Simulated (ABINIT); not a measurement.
# Optical-spectrum calculation of ZrPbO$_{3}$ (part 1 of 2)

The run: optical-spectrum calculation of ZrPbO$_{3}$ (Pm-3m, 5 atoms in the cell). Method and program: Kohn-Sham DFT of a periodic cell, LDA, PseudoDojo NC SR LDA v0.4.1 standard, no spin polarisation (ABINIT 10.8.3).

The structure derives from a Materials Project entry.

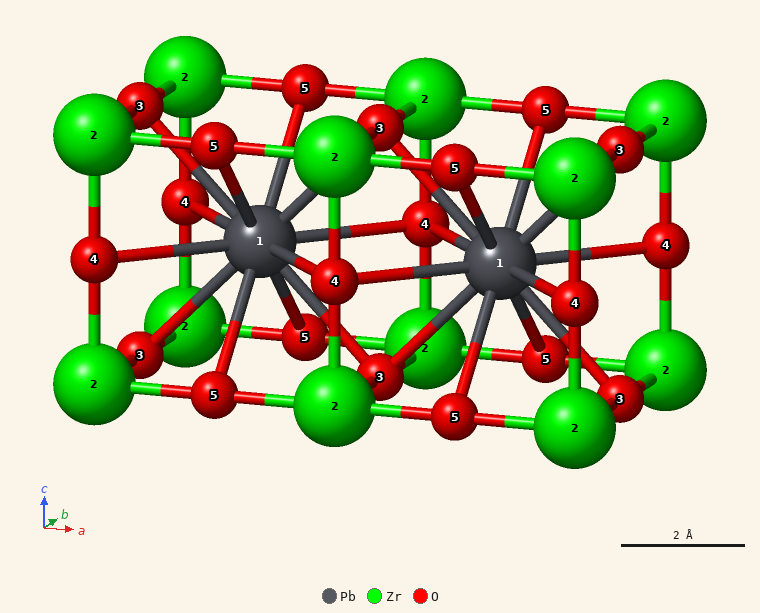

The structure as given in the input (ball-and-stick view of the cell of the calculation, repeated 2 × 1 × 1, seen slightly off an axis; atoms are numbered from 1 in the order of the input). An atom can appear more than once, as a periodic image.

The input
```
# Datasets
ndtset 3

# Pseudopotentials
pp_dirpath "./"
pseudos "Pb.upf, Zr.upf, O.upf"

# Structure
acell 3*1.0 Angstrom
rprim
     4.2089330000     0.0000000000     0.0000000000
     0.0000000000     4.2089330000     0.0000000000
     0.0000000000     0.0000000000     4.2089330000
ntypat 3
znucl 82 40 8
natom 5
typat 1 2 3 3 3
xred
            1/2            1/2            1/2
            0.0            0.0            0.0
            0.0            1/2            0.0
            0.0            0.0            1/2
            1/2            0.0            0.0

# Plane-wave basis
ecut 35.0

# k points
ngkpt 8 8 8
nshiftk 1
shiftk 0.5 0.5 0.5
istwfk *1

# Exchange and correlation
ixc 7

# Bands and occupations
occopt 1

# SCF cycle
nstep 80
diemac 6.0

# Output
iomode 3
prteig 0
prtebands 0

# Dataset 1: ground state
nband1 22
tolvrs1 1.0e-12
prtden1 1
prtwf1 0
kptopt1 1

# Dataset 2: empty bands at fixed density
iscf2 -2
getden2 1
nband2 34
nbdbuf2 4
tolwfr2 1.0e-12
nstep2 120
prtden2 0
kptopt2 1

# Dataset 3: wave functions and velocity matrix elements in the full zone
optdriver3 8
wfk_task3 "wfk_optics_fullbz"
getwfk3 2
nband3 30
kptopt3 1
prtevk3 1
inclvkb3 2
```

File optic.abi
```
&FILES
 ddkfile_1 = 'runo_DS3_1_EVK.nc',
 ddkfile_2 = 'runo_DS3_2_EVK.nc',
 ddkfile_3 = 'runo_DS3_3_EVK.nc',
 wfkfile = 'runo_DS3_WFK.nc'
/
&PARAMETERS
 broadening = 0.003675,
 domega = 0.002,
 maxomega = 0.8,
 scissor = 0.000000,
 tolerance = 0.002
/
&COMPUTATIONS
 num_lin_comp = 1,
 lin_comp = 11,
 num_nonlin_comp = 0
/
```

Hardware: 1 thread of Intel Xeon (Sapphire Rapids), 32 GiB of memory available, shared host.

Launch command:
```bash
abinit run.abi > log 2>&1
optic optic.abi > optic.log 2>&1
```

The program's output
```
.Version 10.8.3 of ABINIT
 DATASET    1 : space group Pm -3 m (#221); Bravais cP (primitive cubic)
================================================================================
 Values of the parameters that define the memory need for DATASET  1.
     intxc =       0    ionmov =       0      iscf =       7    lmnmax =       6
     lnmax =       6     mgfft =      45  mpssoang =       3    mqgrid =    3001
     natom =       5  nloc_mem =       1    nspden =       1   nspinor =       1
    nsppol =       1      nsym =      48    n1xccc =    2501    ntypat =       3
    occopt =       1   xclevel =       1
       mpw =        4988          nfft =       91125          nkpt =          20
================================================================================
================================================================================

 DATASET    2 : space group Pm -3 m (#221); Bravais cP (primitive cubic)
================================================================================
 Values of the parameters that define the memory need for DATASET  2.
     intxc =       0    ionmov =       0      iscf =      -2    lmnmax =       6
     lnmax =       6     mgfft =      45  mpssoang =       3    mqgrid =    3001
     natom =       5  nloc_mem =       1    nspden =       1   nspinor =       1
    nsppol =       1      nsym =      48    n1xccc =    2501    ntypat =       3
    occopt =       1   xclevel =       1
       mpw =        4988          nfft =       91125          nkpt =          20
================================================================================
================================================================================

 DATASET    3 : space group Pm -3 m (#221); Bravais cP (primitive cubic)
================================================================================
 Values of the parameters that define the memory need for DATASET  3.
     intxc =       0    ionmov =       0      iscf =       7    lmnmax =       6
     lnmax =       6     mgfft =      45  mpssoang =       3    mqgrid =    3001
     natom =       5  nloc_mem =       1    nspden =       1   nspinor =       1
    nsppol =       1      nsym =      48    n1xccc =    2501    ntypat =       3
    occopt =       1   xclevel =       1
       mpw =        4988          nfft =       91125          nkpt =          20
================================================================================
================================================================================

--------------------------------------------------------------------------------
------------- Echo of variables that govern the present computation ------------
--------------------------------------------------------------------------------
 -outvars: echo values of preprocessed input variables --------
            acell      1.8897261259E+00  1.8897261259E+00  1.8897261259E+00 Bohr
              amu      2.07200000E+02  9.12240000E+01  1.59994000E+01
           diemac      6.00000000E+00
             ecut      3.50000000E+01 Hartree
           getden1          0
           getden2          1
           getden3          0
           getwfk1          0
           getwfk2          0
           getwfk3          2
             iscf1          7
             iscf2         -2
             iscf3          7
              ixc           7
           jdtset        1    2    3
         kptrlatt        8    0    0      0    8    0      0    0    8
          kptrlen      6.36298452E+01
            natom           5
            nband1         22
            nband2         34
            nband3         30
           nbdbuf1          0
           nbdbuf2          4
           nbdbuf3          0
           ndtset           3
            ngfft          45      45      45
             nkpt          20
            nstep1         80
            nstep2        120
            nstep3         80
             nsym          48
           ntypat           3
        optdriver1          0
        optdriver2          0
        optdriver3          8
           prtden1          1
           prtden2          0
           prtden3          1
        prtebands           0
           prteig           0
           prtevk1          0
           prtevk2          0
           prtevk3          1
            prtwf1          0
            prtwf2          1
            prtwf3          1
            rprim      4.2089330000E+00  0.0000000000E+00  0.0000000000E+00
                       0.0000000000E+00  4.2089330000E+00  0.0000000000E+00
                       0.0000000000E+00  0.0000000000E+00  4.2089330000E+00
           shiftk      5.00000000E-01  5.00000000E-01  5.00000000E-01
          spgroup         221
           tolvrs1     1.00000000E-12
           tolvrs2     0.00000000E+00
           tolvrs3     0.00000000E+00
           tolwfr1     0.00000000E+00
           tolwfr2     1.00000000E-12
           tolwfr3     0.00000000E+00
            typat      1  2  3  3  3
         wfk_task1          0
         wfk_task2          0
         wfk_task3          7
           xangst      2.1044665000E+00  2.1044665000E+00  2.1044665000E+00
                       0.0000000000E+00  0.0000000000E+00  0.0000000000E+00
                       0.0000000000E+00  2.1044665000E+00  0.0000000000E+00
                       0.0000000000E+00  0.0000000000E+00  2.1044665000E+00
                       2.1044665000E+00  0.0000000000E+00  0.0000000000E+00
            xcart      3.9768653261E+00  3.9768653261E+00  3.9768653261E+00
                       0.0000000000E+00  0.0000000000E+00  0.0000000000E+00
                       0.0000000000E+00  3.9768653261E+00  0.0000000000E+00
                       0.0000000000E+00  0.0000000000E+00  3.9768653261E+00
                       3.9768653261E+00  0.0000000000E+00  0.0000000000E+00
             xred      5.0000000000E-01  5.0000000000E-01  5.0000000000E-01
                       0.0000000000E+00  0.0000000000E+00  0.0000000000E+00
                       0.0000000000E+00  5.0000000000E-01  0.0000000000E+00
                       0.0000000000E+00  0.0000000000E+00  5.0000000000E-01
                       5.0000000000E-01  0.0000000000E+00  0.0000000000E+00
            znucl       82.00000   40.00000    8.00000

================================================================================

 chkinp: Checking input parameters for consistency, jdtset=   1.

 chkinp: Checking input parameters for consistency, jdtset=   2.

 chkinp: Checking input parameters for consistency, jdtset=   3.

================================================================================
== DATASET  1 ==================================================================

--- !DatasetInfo
iteration_state: {dtset: 1, }
dimensions: {natom: 5, nkpt: 20, mband: 22, nsppol: 1, nspinor: 1, nspden: 1, mpw: 4988, }
cutoff_energies: {ecut:  35.0, pawecutdg:  -1.0, }
electrons: {nelect:   4.40000000E+01, charge:   0.00000000E+00, occopt:   1.00000000E+00, tsmear:   1.00000000E-02, }
meta: {optdriver: 0, ionmov: 0, optcell: 0, iscf: 7, paral_kgb: 0, }
...

 Exchange-correlation functional for the present dataset will be:
  LDA: Perdew-Wang 92 LSD fit to Ceperley-Alder data - ixc=7
  J.P.Perdew and Y.Wang, PRB 45, 13244 (1992)

 Real(R)+Recip(G) space primitive vectors, cartesian coordinates (Bohr,Bohr^-1):
 R(1)=  7.9537307  0.0000000  0.0000000  G(1)=  0.1257272  0.0000000  0.0000000
 R(2)=  0.0000000  7.9537307  0.0000000  G(2)=  0.0000000  0.1257272  0.0000000
 R(3)=  0.0000000  0.0000000  7.9537307  G(3)=  0.0000000  0.0000000  0.1257272
 Unit cell volume ucvol=  5.0316757E+02 bohr^3
 Angles (23,13,12)=  9.00000000E+01  9.00000000E+01  9.00000000E+01 degrees

 getcut: wavevector=  0.0000  0.0000  0.0000  ngfft=  45  45  45
         ecut(hartree)=     35.000   => boxcut(ratio)=   2.07722

--- Pseudopotential description ------------------------------------------------
- pspini: atom type   1  psp file is ./Pb.upf
  82.00000  14.00000  180309                  znucl, zion, pspdat
12 -1012 2 -1 1638                            pspcod,pspxc,lmax,lloc,mmax
     nproj     2     2     2

- pspini: atom type   2  psp file is ./Zr.upf
  40.00000  12.00000  180309                  znucl, zion, pspdat
12 -1012 2 -1 1584                            pspcod,pspxc,lmax,lloc,mmax
     nproj     2     2     2

- pspini: atom type   3  psp file is ./O.upf
   8.00000   6.00000  201201                  znucl, zion, pspdat
12 -1012 2 -1 926                             pspcod,pspxc,lmax,lloc,mmax
     nproj     2     2     1

   3.60110417E+03                                ecore*ucvol(ha*bohr**3)
--------------------------------------------------------------------------------

================================================================================

--- !BeginCycle
iteration_state: {dtset: 1, }
solver: {iscf: 7, nstep: 80, nline: 4, wfoptalg: 0, }
tolerances: {tolvrs: 1.00E-12, }
...

     iter   Etot(hartree)      deltaE(h)  residm     vres2
 ETOT  1  -169.66322316328    -1.697E+02 2.418E-01 4.290E+02
 ETOT  2  -170.65873404798    -9.955E-01 6.773E-02 6.914E+01
 ETOT  3  -170.66917831321    -1.044E-02 4.472E-03 1.759E+01
 ETOT  4  -170.65913799719     1.004E-02 4.726E-04 5.877E+01
 ETOT  5  -170.67536964464    -1.623E-02 1.165E-04 7.672E-01
 ETOT  6  -170.67556358352    -1.939E-04 1.151E-05 7.954E-01
 ETOT  7  -170.67569135573    -1.278E-04 6.364E-06 2.560E-01
 ETOT  8  -170.67573861640    -4.726E-05 1.510E-07 9.464E-02
 ETOT  9  -170.67576278441    -2.417E-05 3.415E-07 1.614E-02
 ETOT 10  -170.67576654280    -3.758E-06 4.843E-08 4.084E-04
 ETOT 11  -170.67576659225    -4.946E-08 1.555E-09 1.233E-04
 ETOT 12  -170.67576663618    -4.392E-08 6.310E-10 5.178E-06
 ETOT 13  -170.67576663711    -9.354E-10 2.686E-11 3.840E-07
 ETOT 14  -170.67576663713    -2.129E-11 3.210E-12 2.232E-07
 ETOT 15  -170.67576663716    -3.035E-11 7.974E-13 1.942E-08
 ETOT 16  -170.67576663717    -5.826E-12 9.914E-14 1.706E-10
 ETOT 17  -170.67576663717    -2.558E-12 1.870E-14 1.760E-10
 ETOT 18  -170.67576663716     6.395E-12 1.372E-15 6.190E-12
 ETOT 19  -170.67576663717    -7.987E-12 4.460E-16 1.025E-12
 ETOT 20  -170.67576663716     7.987E-12 3.006E-17 3.886E-13

 At SCF step   20       vres2   =  3.89E-13 < tolvrs=  1.00E-12 =>converged.

 Cartesian components of stress tensor (hartree/bohr^3)
  sigma(1 1)=  4.21251612E-04  sigma(3 2)=  0.00000000E+00
  sigma(2 2)=  4.21251612E-04  sigma(3 1)=  0.00000000E+00
  sigma(3 3)=  4.21251612E-04  sigma(2 1)=  0.00000000E+00
```
